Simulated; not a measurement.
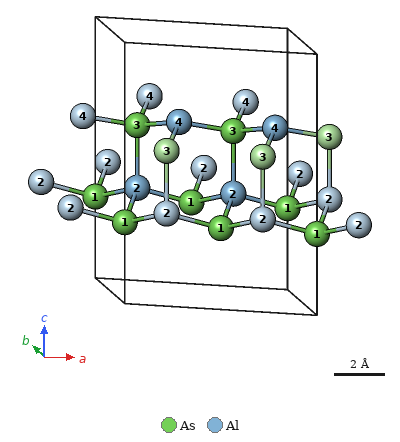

Figure 1. The input geometry (ball-and-stick view of the 2 × 1 repeat of the cell, with the vacuum cut short, seen slightly off an axis; neighbours outside the cell are drawn fainter; atoms are numbered from 1 in the order of the input). An atom can appear more than once, as a periodic image. Near neighbours in the periodic cell (some may lie outside the picture): As has 3 Al at 2.45 Å; Al has 4 As at 2.45 to 2.65 Å; As has 4 Al at 2.38 to 2.65 Å; Al has 3 As at 2.38 Å.

## Run report: AlAs, single-point calculation

AlAs (slab, 4 atoms in the cell), computed with DFT PBE+D3(BJ), scalar-relativistic, plane waves, PAW, PAW set soft_1, no spin polarisation.

The structure derives from an entry of the Crystallography Open Database. Figures and captions count atoms from 1; the log counts them from 0 in places.

**The program's output**
```
Engine: dft, aarch64-unknown-linux-gnu
Pseudopotentials: kind: paw
Pseudopotential: As, paw, valence charge 15, recommended cutoff 420 eV (normal), [file]
Pseudopotential: Al, paw, valence charge 3, recommended cutoff 420 eV (normal), [file]
Functional definition: PBE
  parameter kappa = 0.804
  parameter beta = 0.06672455060314922
  exchange = pbe_x(kappa = kappa, mu = beta*pi^2/3)
  correlation = pbe_c(beta = beta)
Crystal: 4 atoms, lattice volume = 297.912 Å³
Basis set: ecut = 420 eV, 5831 PW (Γ), exchange–correlation on 54×54×288 points (8 copies of the dense FFT grid, shifted against one another)
Bands: 22, of which v1, the nominal top of the filled ones, is band 18 counted from 1 (17 counted from 0)
Symmetry: 6 space group operations
Space group: P3m1 (ITA 156), of the structure as read, at distance tolerance 6.7e-5 Å
k-points: 12 of 81 (time reversal used)
Non-local potential: As, projectors of the file, l = 0: 2, l = 1: 2, l = 2: 3, l = 3: 1
Non-local potential: Al, projectors of the file, l = 0: 2, l = 1: 2, l = 2: 1
PAW form: soft (Blöchl's): semilocal exchange-correlation on the pseudo side does not see the compensation charge
PAW one-centre angular grid: As, 590 points (default); XC on 64 Gauss nodes
PAW one-centre angular grid: Al, 110 points (default); XC on 64 Gauss nodes
Initial density: superposition of atomic densities (neutral atoms: chi_scale 0, normalization atom)
Initial wavefunctions: pseudopotential atomic-orbital guess
Functional: x = pbe(κ = 0.804, μ = 0.2195149727645171), c = pbe(β = 0.06672455060314922)
SCF iter   1: F=—  HF=-10789.462895 eV  |F-HF|=—  |Δ(HF+E_count)|=         —  Δρ=2.32e-2  dr2=6.35e0  ethr=3.10e-3  p=-0.000 e·Å  D=-8.99e-9 V/Å  ΔV_dip=0.00 eV  dr2_dipole=1.59e0  V_vac-E_F(+/−)=5.93/5.93 eV  ⟨swp⟩=7.6  Hψ=1423  notcnv=0
efield: sawtooth ramp at fractional position 0.7609 (placed from the atoms, in the widest stretch of the axis that holds none; the zero of the levels goes with the place), width 0.0400; the density the first Hamiltonian is built on has a dipole p = -0.000 e·Å; the dipole correction subtracts the counter field D = -8.99e-9 V/Å, which shifts the + side's vacuum level by +0.00 eV against the − side's; the planar-averaged density in the ramp window peaks in size at 5.1e-8 e/Å³
preconditioner: auto → Resta (q_TF=auto, 1.918 Å⁻¹)  ε∞=2.1  [insulator: Δε(μ)=2.179 eV  Ē_g=8.140 eV  σ=0.050 eV  W_gap=1.00  n_scr=42 (ndim 8)  ℏωp=8.6 eV  f_vac=0.613  D(μ)=0.00/eV (n_scr^D=0)  ε∞_Penn≈2.1  vacuum switching on, ρ_ref=4.8e-3 e/Å³]
SCF iter   2: F=—  HF=-10792.355189 eV  |F-HF|=—  |Δ(HF+E_count)|=    2.89e0  Δρ=3.67e-2  dr2=9.28e1  ethr=3.10e-3  p=0.561 e·Å  D=3.41e-1 V/Å  ΔV_dip=-7.31 eV  dr2_dipole=3.62e1  V_vac-E_F(+/−)=0.96/8.27 eV  ⟨swp⟩=5.5  Hψ=639  notcnv=0  recentre
preconditioner: auto → LDOS  [insulator: Δε(μ)=0.053 eV  Ē_g=6.405 eV  σ=0.050 eV  W_gap=0.53  n_scr=42 (ndim 8)  ℏωp=8.4 eV  f_vac=0.619  D(μ)=5.81/eV (n_scr^D=30)  ε∞_Penn≈2.7  β→1.0]
SCF iter   3: F=—  HF=-10789.107932 eV  |F-HF|=—  |Δ(HF+E_count)|=    3.25e0  Δρ=1.89e-2  dr2=4.64e0  ethr=3.10e-3  p=0.024 e·Å  D=1.45e-2 V/Å  ΔV_dip=-0.31 eV  dr2_dipole=1.23e0  V_vac-E_F(+/−)=5.52/5.83 eV  ⟨swp⟩=4.3  Hψ=599  notcnv=0  defer=3
SCF iter   4: F=—  HF=-10788.557409 eV  |F-HF|=—  |Δ(HF+E_count)|=   5.51e-1  Δρ=1.28e-2  dr2=1.79e0  ethr=3.10e-3  p=0.129 e·Å  D=7.81e-2 V/Å  ΔV_dip=-1.67 eV  dr2_dipole=4.03e-1  V_vac-E_F(+/−)=4.35/6.03 eV  ⟨swp⟩=3.1  Hψ=422  notcnv=0  defer=1
SCF iter   5: F=—  HF=-10788.437008 eV  |F-HF|=—  |Δ(HF+E_count)|=   1.20e-1  Δρ=8.89e-3  dr2=4.19e0  ethr=3.10e-3  p=0.267 e·Å  D=1.62e-1 V/Å  ΔV_dip=-3.48 eV  dr2_dipole=1.56e0  V_vac-E_F(+/−)=2.27/5.74 eV  ⟨swp⟩=3.6  Hψ=556  notcnv=0  recentre
SCF iter   6: F=—  HF=-10788.286203 eV  |F-HF|=—  |Δ(HF+E_count)|=   1.51e-1  Δρ=3.71e-3  dr2=8.82e-2  ethr=3.10e-3  p=0.192 e·Å  D=1.17e-1 V/Å  ΔV_dip=-2.51 eV  dr2_dipole=8.69e-3  V_vac-E_F(+/−)=3.27/5.78 eV  ⟨swp⟩=2.8  Hψ=414  notcnv=0
SCF iter   7: F=—  HF=-10788.274591 eV  |F-HF|=—  |Δ(HF+E_count)|=   1.16e-2  Δρ=1.14e-3  dr2=6.73e-2  ethr=2.45e-4  p=0.210 e·Å  D=1.28e-1 V/Å  ΔV_dip=-2.74 eV  dr2_dipole=2.58e-2  V_vac-E_F(+/−)=2.89/5.62 eV  ⟨swp⟩=3.3  Hψ=396  notcnv=0
SCF iter   8: F=—  HF=-10788.273071 eV  |F-HF|=—  |Δ(HF+E_count)|=   1.52e-3  Δρ=8.01e-4  dr2=4.13e-2  ethr=1.87e-4  p=0.206 e·Å  D=1.25e-1 V/Å  ΔV_dip=-2.68 eV  dr2_dipole=1.56e-2  V_vac-E_F(+/−)=2.88/5.56 eV  ⟨swp⟩=1.2  Hψ=322  notcnv=0
SCF iter   9: F=—  HF=-10788.271923 eV  |F-HF|=—  |Δ(HF+E_count)|=   1.15e-3  Δρ=6.10e-4  dr2=2.31e-2  ethr=1.15e-4  p=0.203 e·Å  D=1.23e-1 V/Å  ΔV_dip=-2.65 eV  dr2_dipole=8.92e-3  V_vac-E_F(+/−)=2.90/5.54 eV  ⟨swp⟩=1.2  Hψ=267  notcnv=0
SCF iter  10: F=—  HF=-10788.270621 eV  |F-HF|=—  |Δ(HF+E_count)|=   1.30e-3  Δρ=2.34e-4  dr2=3.28e-3  ethr=6.41e-5  p=0.198 e·Å  D=1.20e-1 V/Å  ΔV_dip=-2.58 eV  dr2_dipole=1.28e-3  V_vac-E_F(+/−)=2.94/5.52 eV  ⟨swp⟩=1.2  Hψ=266  notcnv=0
SCF iter  11: F=—  HF=-10788.270396 eV  |F-HF|=—  |Δ(HF+E_count)|=   2.25e-4  Δρ=4.02e-5  dr2=8.21e-5  ethr=9.12e-6  p=0.195 e·Å  D=1.18e-1 V/Å  ΔV_dip=-2.53 eV  dr2_dipole=3.07e-5  V_vac-E_F(+/−)=2.98/5.51 eV  ⟨swp⟩=1.0  Hψ=304  notcnv=0
SCF iter  12: F=—  HF=-10788.270326 eV  |F-HF|=—  |Δ(HF+E_count)|=   6.99e-5  Δρ=1.68e-5  dr2=1.01e-5  ethr=2.28e-7  p=0.194 e·Å  D=1.18e-1 V/Å  ΔV_dip=-2.53 eV  dr2_dipole=4.07e-6  V_vac-E_F(+/−)=2.98/5.51 eV  ⟨swp⟩=1.9  Hψ=313  notcnv=0
SCF iter  13: F=—  HF=-10788.270326 eV  |F-HF|=—  |Δ(HF+E_count)|=   5.63e-7  Δρ=2.39e-6  dr2=1.21e-7  ethr=2.80e-8  p=0.194 e·Å  D=1.18e-1 V/Å  ΔV_dip=-2.53 eV  dr2_dipole=3.69e-8  V_vac-E_F(+/−)=2.99/5.51 eV  ⟨swp⟩=1.3  Hψ=281  notcnv=0
SCF iter  14: F=-10788.270326 eV  HF=-10788.270326 eV  |F-HF|=1.90e-8  |Δ(HF+E_count)|=   2.53e-8  Δρ=7.36e-7  dr2=1.67e-8  ethr=2.78e-10  p=0.194 e·Å  D=1.18e-1 V/Å  ΔV_dip=-2.53 eV  dr2_dipole=5.25e-9  V_vac-E_F(+/−)=2.99/5.51 eV  ⟨swp⟩=9.2  Hψ=1313  notcnv=0
SCF 1 converged in 14 iterations: F = -10788.270326 eV  dr2 = 1.67e-8
  greatest PAW one-centre occupation: 0.999 electrons in one spin orbital (limit 2), on the As atom at site 0 (counted from 0), in its partial waves of l = 2
```

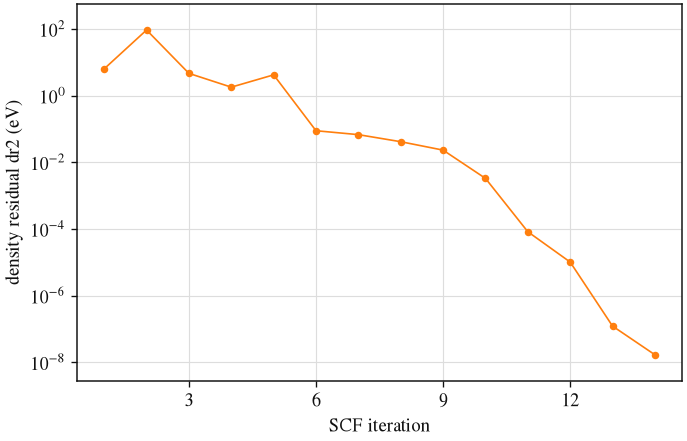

Figure 2. Convergence of the self-consistent field: density residual dr2 against the SCF iteration. The residual falls unevenly and jumps up by a factor of two or more 2 times on the way down.

```
SCF converged after 14 iterations
Free energy (F): -10788.270326 eV
Harris-Foulkes:  -10788.270326 eV  (|F-HF|=1.90e-8)
Internal energy: -10788.270199 eV  (E = F + TS)
E sigma→0 (E₀):  -10788.270262 eV
Entropy (-TS):   -0.000127 eV (-0.032 meV/atom)
Fermi energy:    -0.849777 eV
Dipole field:    D = 0.117841 V/Å  (p = 0.194010 e·Å, saw-weighted, corrected)
Work function:   Φ+ = 2.9855 eV   Φ− = 5.5128 eV
Levels:          The Fermi level and band energies are counted from a zero that moves with the ramp; work functions are not
--- Per-component energies (eV) ---
  E_band       = -817.665028
  E_kinetic    = 237.614235
  E_local      = -20078.760599  (includes V_loc(G=0)·N_el)
  E_nonlocal   = -765.947185
  E_hartree    = 10111.571540
  E_xc         = -214.140550
  E_vxc        = -202.950822  (∫ρ·V_xc dr)
  E_paw        = -4965.687363  (= ΣΔE_a)
  E_vpaw       = -231.522582  (= ΣTr[D̂ρ^β])
  E_aug_tail   = -0.000014  (compensation charges beyond the density's cutoff)
  E_efield     = 0.011431  (sawtooth field / dipole correction)
  E_vefield    = 0.763410  (∫n·V_field dr)
  E_ewald      = 4887.908600
  E_disp       = -0.840294  (pairwise vdW)
  E_smearing   = -0.000127  (= −TS)
  E_closure    = 0.000000  (closes the sum)
  Σ components = -10788.270326   (vs F -10788.270326, Δ=0.00e0)
--- Forces (eV/Å), atoms counted from 1 ---
  atom   1  As     0.00000000    -0.00000000     0.66314169
  atom   2  Al    -0.00000000     0.00000000    -0.66856739
  atom   3  As     0.00000000     0.00000000     0.00583592
  atom   4  Al    -0.00000000     0.00000000    -0.00043782
  max |Σ_I F_I| component: 2.76e-5 eV/Å
--- Band table (eV; the first three rows and the last of 12) ---
  k-point 0: bands = ["-36.9916", "-36.9829", "-36.9829", "-36.9750", "-36.9750", "-35.1321", "-35.1244", "-35.1244", "-35.1034", "-35.1034", "-13.8047", "-11.5797", "-6.0003", "-3.1868", "-3.1868", "-2.7224", "-0.9272", "-0.9272", "-0.3848", "0.3030", "1.7802", "2.2091"]
  k-point 1: bands = ["-36.9915", "-36.9830", "-36.9829", "-36.9750", "-36.9749", "-35.1320", "-35.1244", "-35.1244", "-35.1034", "-35.1032", "-13.7056", "-11.4807", "-5.9370", "-4.1267", "-3.3636", "-2.5360", "-1.7468", "-1.1042", "-0.0723", "0.7249", "2.0663", "2.2198"]
  k-point 2: bands = ["-36.9913", "-36.9831", "-36.9827", "-36.9751", "-36.9747", "-35.1318", "-35.1246", "-35.1244", "-35.1034", "-35.1028", "-13.4279", "-11.2041", "-6.0205", "-5.2719", "-3.7396", "-3.2785", "-2.0021", "-1.4841", "-0.1307", "0.6699", "2.2077", "2.7420"]
  k-point 11: bands = ["-36.9906", "-36.9830", "-36.9826", "-36.9747", "-36.9747", "-35.1313", "-35.1247", "-35.1246", "-35.1027", "-35.1025", "-12.5142", "-10.3057", "-7.5900", "-5.9270", "-5.8650", "-3.8364", "-3.4998", "-1.3252", "-0.7724", "2.1437", "2.1910", "3.1656"]
```

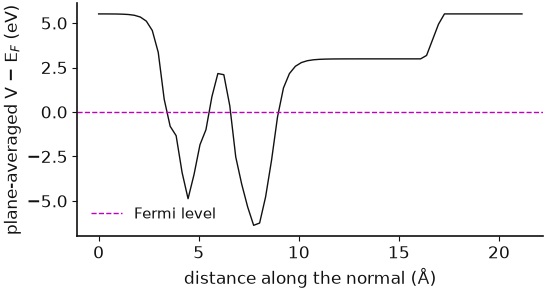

Figure 3. Plane average of the electrostatic potential energy of an electron across the cell, from the Fermi level. The vacuum level lies 2.99 eV above the Fermi level on the upper side and 5.51 eV on the lower.

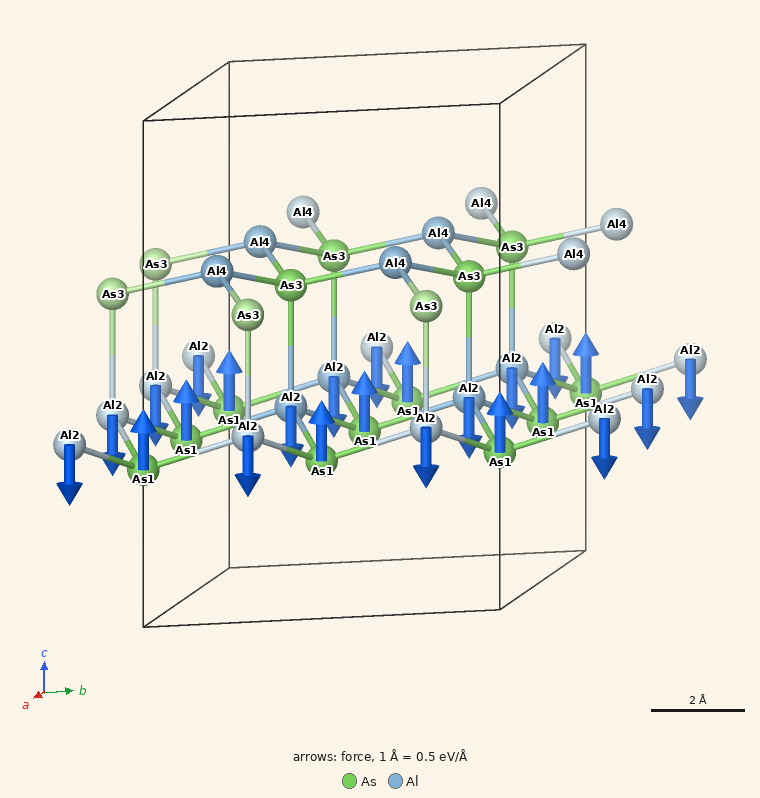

Figure 4. Forces on the atoms as blue arrows (ball-and-stick view of the 2 × 2 repeat of the cell, with the vacuum cut short, seen slightly off an axis; neighbours outside the cell are drawn fainter; atoms are numbered from 1 in the order of the input); the smallest are left out. The largest act on Al2 (0.67 eV/Å); As1 (0.66 eV/Å). The geometry is not a stationary point of this energy.

This output came from the following input.

**Input**
```yaml
crystal:
  lattice:
    - [4.0049767175, 0.0, 0.0]
    - [-2.0024883587, 3.4684115789, 0.0]
    - [0.0, 0.0, 21.44657271]
  atoms:
    - { symbol: As, position: [0.0, 0.0, 0.1865099871] }
    - { symbol: Al, position: [0.3333333333, 0.6666666667, 0.2246285463] }
    - { symbol: As, position: [0.3333333333, 0.6666666667, 0.3480331002] }
    - { symbol: Al, position: [0.6666666667, 0.3333333333, 0.3751915431] }
basis:
  ecutwfc: 420
kpoints:
  mp_grid: { grid: [9, 9, 1] }
hamiltonian:
  xc: pbe
  pseudopotentials: { kind: paw, paw: { folder: soft_1 } }
  dispersion: d3bj
scf:
  occupations: { method: gaussian, width: 0.05 }
output:
  forces: true
  eigenvalues: true
efield:
  axis: 3
  dipole_correction: true
  ramp_width: 0.04
```

Launch command:
```bash
dft run input.yaml --threads 1 --pin off --max-ram 3072MiB --backend cpu --events-out ev --progress --plain --runs-dir out
```

**Results in brief**

| quantity | value |
| --- | --- |
| outcome | converged |
| electrons treated | 36 |
| free energy | −10788.2703 eV |
| vacuum level above the Fermi level, top face | 2.99 eV |
| vacuum level above the Fermi level, bottom face | 5.51 eV |
| Fermi energy | −0.850 eV |
| gap on the k-point mesh | 0.15 eV |
| work function (upper face) | 2.99 eV |
| largest force (length of the vector) | 0.669 eV/Å |
| hardware | 1 thread of Arm Neoverse N1, 98 GiB of memory available, shared host |
| wall time | 16 s |
| peak memory | 0.4 GiB |
